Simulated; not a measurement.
Input

```
crystal:
  lattice:
    - [5.1837107827, 0.0, 0.0]
    - [-2.5918553914, 4.4892252237, 0.0]
    - [0.0, 0.0, 9.5621145933]
  atoms:
    - { symbol: Ti, position: [0.3338941529, 1.0065450495, 0.1174051189] }
    - { symbol: Ti, position: [-0.0065450495, 0.3273491034, 0.1174051189] }
    - { symbol: Ti, position: [0.6726508966, 0.6661058471, 0.1174051189] }
    - { symbol: Ti, position: [-0.0065450495, 0.6661058471, 0.3825948811] }
    - { symbol: Ti, position: [0.6726508966, 1.0065450495, 0.3825948811] }
    - { symbol: Ti, position: [0.3338941529, 0.3273491034, 0.3825948811] }
    - { symbol: Ti, position: [0.6661058471, -0.0065450495, 0.8825948811] }
    - { symbol: Ti, position: [1.0065450495, 0.6726508966, 0.8825948811] }
    - { symbol: Ti, position: [0.3273491034, 0.3338941529, 0.8825948811] }
    - { symbol: Ti, position: [1.0065450495, 0.3338941529, 0.6174051189] }
    - { symbol: Ti, position: [0.3273491034, -0.0065450495, 0.6174051189] }
    - { symbol: Ti, position: [0.6661058471, 0.6726508966, 0.6174051189] }
    - { symbol: O, position: [0.6666666667, 0.3333333333, 0.25] }
    - { symbol: O, position: [0.3333333333, 0.6666666667, 0.75] }
    - { symbol: O, position: [0.0, 0.0, 0.25] }
    - { symbol: O, position: [0.0, 0.0, 0.75] }
basis:
  ecutwfc: 500
kpoints:
  mp_grid: { grid: [12, 12, 4] }
hamiltonian:
  xc: r2scan
scf:
  occupations: { method: gaussian, width: 0.1 }
output:
  forces: true
  stress: true
  eigenvalues: true
  write_density: true
  write_potential: true
  elf: true
  volumetric_format: npy
relax:
  adjacent_minimum: "off"
  f_tol: 0.01
  max_steps: 30
  cell: { stress_tol: 0.1, fix: [volume] }
```

Run with:

```sh
dft run input.yaml --threads 4 --pin off --max-ram 10240MiB --backend cpu --events-out ev --progress --plain --runs-dir out
```

Below, planes, directions and counts refer to the conventional cell (a = 5.19 Å, b = 5.19 Å, c = 9.55 Å, α = 90.00°, β = 90.00°, γ = 120.00°).

The fields are those of the run's last geometry, not of the input's.

Space group P-31c; changed on purpose from its base cell (volume × 1.03, shape and atoms relaxed); computed pressure about −5 GPa in this cell; computed without spin polarisation.

Level of theory: DFT r2SCAN, scalar-relativistic, plane waves, PAW.

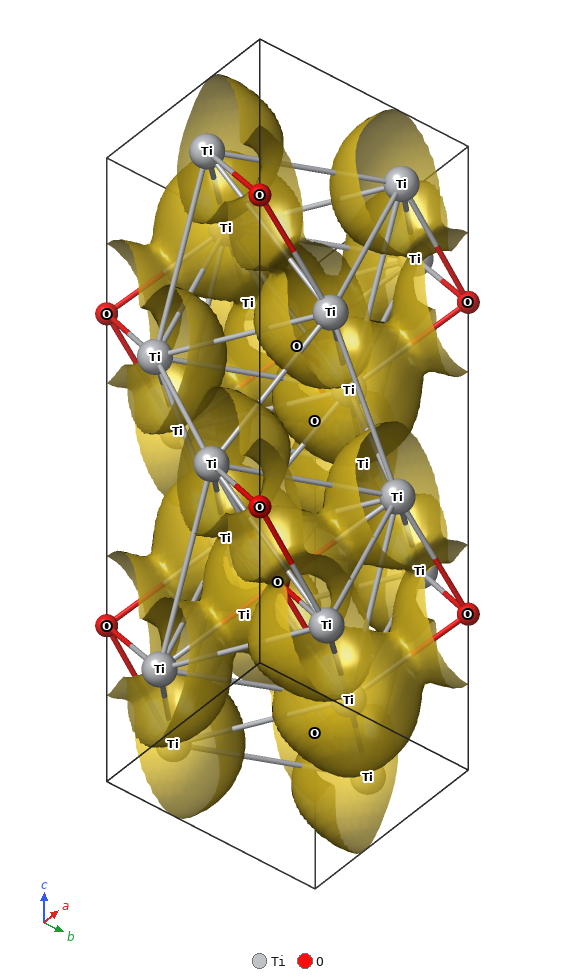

Ti3O. Isosurface of the valence charge density (pseudo) at 0.3 e/Å³ (yellow), seen at an oblique angle. Sticks mark near contacts.

In a PAW calculation such maps are meaningful between the atoms, not at the nuclei.

Q: What does this surface tell about the bonding?

A: At this value the density is joined into sheets; it holds about 85 % of the electrons treated as valence (semicore included). It bridges the sampled Ti–O (2.12 Å) contacts, where the density stays above the isovalue. It is pinched off along the sampled Ti–Ti (2.82 Å), Ti–Ti (2.96 Å) and Ti–Ti (3.02 Å) contacts. On the grid the lowest density along these lines, outside the cores, is 0.43 e/Å³ (Ti–O, 2.12 Å), 0.22 e/Å³ (Ti–Ti, 2.82 Å), 0.18 e/Å³ (Ti–Ti, 2.96 Å) and 0.14 e/Å³ (Ti–Ti, 3.02 Å).

Q: Does the calculation make it a metal, or give it a gap?

A: It has no gap at the Fermi level in this calculation; for some compounds with open d or f shells that is a failure of the functional, or of the magnetic order tried, and not a property.

Cost: the r2SCAN fixed-volume relaxation behind this (16 atoms in its input) took 7.5 min of wall time on 4 threads of Intel Xeon at 2.5 GHz (Skylake/Cascade Lake), with a peak memory of 2.3 GiB. The host was shared, and the program was a development build.
